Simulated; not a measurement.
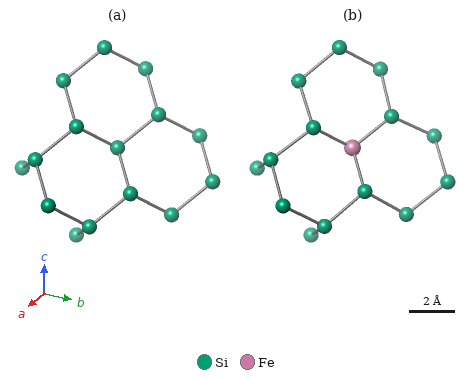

Left: perfect Si. Right: the same region with one point defect, after relaxing the atoms in a supercell of 32 sites. The picture is a ball-and-stick view of the atoms within 5.4 Å of one point, in a slice 4.2 Å thick across the line of sight, seen from a free direction.

Theory: DFT PBEsol, scalar-relativistic, plane waves, PAW. Settings: plane-wave cutoff 420 eV; k-point mesh 3 × 3 × 3; occupations gaussian; smearing width 0.02 eV; collinear spin. The cell is small and the k-mesh coarse, so the numbers are rough. A uniform background neutralises the charged cell. The axes drawn are those of the host's conventional cell.

What kind of defect was made?

A silicon atom is replaced by iron.

The charge state of the cell is +1.

How does the lattice respond?

In the host the Si atom has 4 Si at 2.35 Å; the Fe atom ends with 4 Si at 2.24 Å. Of the host's atoms, a silicon atom moves furthest from its site, by 0.12 Å.

Wall-clock times with 32 atoms in the input, where recorded: PBEsol single point, 5.3 s; PBEsol relaxation, 66 s. They ran on 4 threads of Arm Neoverse V2. This isn't a like-for-like benchmark. The machines were shared with other jobs. The program was a development build.
